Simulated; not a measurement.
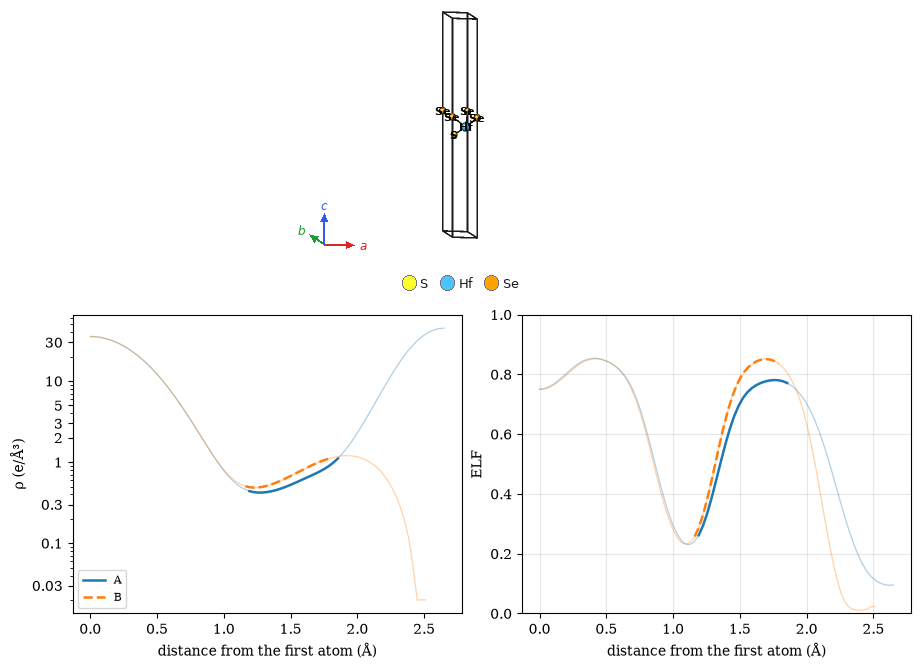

Figure 1: HfSeS (slab). Valence electron density and ELF along straight lines between neighbouring atoms. Thin, pale parts lie inside the atomic spheres. The structure is drawn too.

Changed on purpose from its base cell (biaxial strain -0.040, atoms relaxed).

Computed with DFT PBE+D3(BJ), scalar-relativistic, plane waves, PAW.

In a PAW calculation such maps are meaningful between the atoms, not at the nuclei.

Question: Which curve belongs to which contact (Hf–S and Hf–Se)? The first atom named is at distance zero.

Answer: Curve A: Hf–Se (2.65 Å): the density is about 0.43 e/Å³ at the midpoint; the ELF is about 0.45 at the midpoint. Curve B: Hf–S (2.51 Å): ρ at the midpoint is about 0.49 e/Å³; the ELF peaks at about 0.85 in the valence shell of S, 0.8 Å from its nucleus, and is about 0.40 at the midpoint.

The PBE+D3(BJ) relaxation behind this (3 atoms in its input) took 53 s (wall time) on one thread (processor not recorded). Launch command: `dft run input.yaml --threads 1 --pin off --max-ram 3072MiB --backend cpu --events-out ev --progress --plain --runs-dir out`. The program was a development build.
